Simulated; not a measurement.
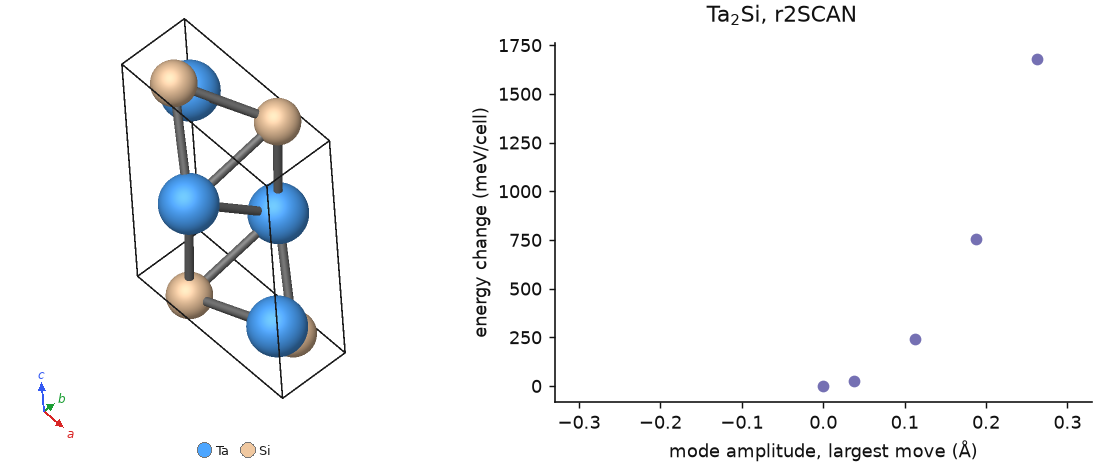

The figure shows the energy change against mode amplitude for Ta₂Si, space group I4/mcm (No. 140). The cell is drawn beside the plot.

Structure:
```yaml
crystal:
  lattice:
    - [-3.08411, 3.08411, 2.52470]
    - [3.08411, -3.08411, 2.52470]
    - [3.08411, 3.08411, -2.52470]
  atoms:
    - { symbol: Ta, position: [0.66358, 0.83642, 0.50000] }
    - { symbol: Ta, position: [0.83642, 0.33642, 0.17283] }
    - { symbol: Ta, position: [0.33642, 0.16358, 0.50000] }
    - { symbol: Ta, position: [0.16358, 0.66358, 0.82717] }
    - { symbol: Si, position: [0.25000, 0.25000, 0.00000] }
    - { symbol: Si, position: [0.75000, 0.75000, 0.00000] }
```

Displacement pattern for amplitude 1 (x, y, z for each atom, in the order of the cell):
| atom | x | y | z |
| --- | --- | --- | --- |
| Ta1 | −0.71 | −0.71 | 0.00 |
| Ta2 | 0.71 | −0.71 | 0.00 |
| Ta3 | 0.71 | 0.71 | 0.00 |
| Ta4 | −0.71 | 0.71 | 0.00 |
| Si5 | 0.00 | 0.00 | −0.80 |
| Si6 | 0.00 | 0.00 | 0.80 |

Method: a normal mode of the cell frozen into a crystal at growing amplitude, by plane-wave density functional theory with PAW datasets, free energies less that of the undisturbed cell; scalar-relativistic. Level: r2SCAN, no spin polarisation.

wave cutoff 500 eV; k mesh 12×12×12; occupations Gaussian; smearing width 0.15 eV; k shift (0, 0, 0) (mesh steps); start relaxed.

The points at mode amplitude −0.225, −0.075, 0.15 and 0.3 follow from computed ones by symmetry.

The points at mode amplitude −0.3000 Å, −0.2250 Å, −0.1500 Å, −0.0750 Å, 0.0750 Å, 0.1500 Å, 0.2250 Å and 0.3000 Å are left out of the plot. What values does the calculation give there?

| mode amplitude, largest move (Å) | energy change (meV/cell) |
| --- | --- |
| −0.3000 | 2330.5 |
| −0.2250 | 1159.0 |
| −0.1500 | 452.0 |
| −0.0750 | 100.8 |
| 0.0750 | 100.8 |
| 0.1500 | 452.0 |
| 0.2250 | 1159.0 |
| 0.3000 | 2330.5 |

Time and hardware: 9 of the runs behind this (r2SCAN single point; inputs of 6 atoms) took 22 to 87 s of wall time each (median 24 s), on 1 to 2 threads of Arm Neoverse V1 or virtual AMD Turin (Zen 5). Launch command of the longest: `dft run input.yaml --threads 1 --pin off --max-ram 2560MiB --backend cpu --events-out ev --progress --plain --runs-dir out`. The hosts were shared with other jobs. The program was a development build.
